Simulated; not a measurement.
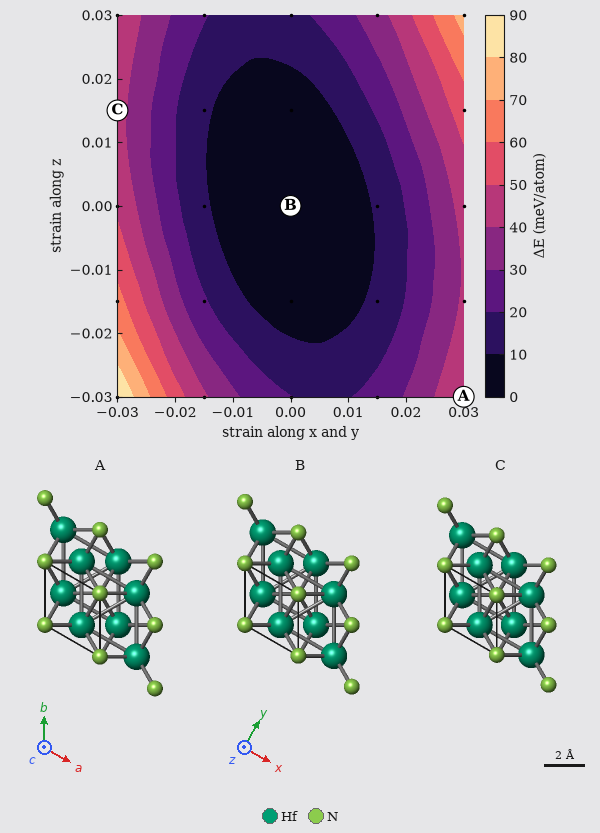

Energy scan for crystalline HfN (P6_3/mmc), in which the cell is strained equally along x and y and separately along z, with the atoms kept at their fractional coordinates. x, y and z are the Cartesian axes of the input. The map is interpolated between the computed points (dots). The lettered frames are marked on it. A ball-and-stick model of the cell of the calculation, repeated 2 × 2 × 1 with one cell outlined, seen along the c axis.

Theory: DFT r2SCAN, scalar-relativistic, plane waves, PAW. (plane-wave cutoff 500 eV; k-point mesh 18 × 18 × 10; occupations gaussian; smearing width 0.15 eV; no spin polarisation). Energies (free energies at the smearing named) are counted from the relaxed crystal.

**What does the map show?**

In pairs of (strain along x and y; strain along z): the lowest computed point lies at (0.000, 0.000) (0.0 meV/atom), the highest at (−0.030, −0.030) (89.2 meV/atom). The valley is tilted: raising the in-plane strain is made harder by raising the strain along z (cross term 0.29 of the geometric mean of the two curvatures). Over the ranges scanned the energy rises more along the first axis, the in-plane strain. The pressure runs from −20.4 GPa at (0.030, 0.030) to 30.5 GPa at (−0.030, −0.030). The frames lie at A (0.030, −0.030): 49.3 meV/atom, B (0.000, 0.000): 0.0 meV/atom, C (−0.030, 0.015): 43.4 meV/atom.

Run times: 24 of the runs behind this (r2SCAN single point; inputs of 4 atoms) took 13 to 22 s of wall time each (median 16 s), on 2 threads of virtual AMD Turin (Zen 5). Launch command: `dft run input.yaml --threads 2 --pin off --max-ram 5120MiB --backend cpu --events-out ev --progress --plain --runs-dir out`. The hosts were shared, and the program was a development build.
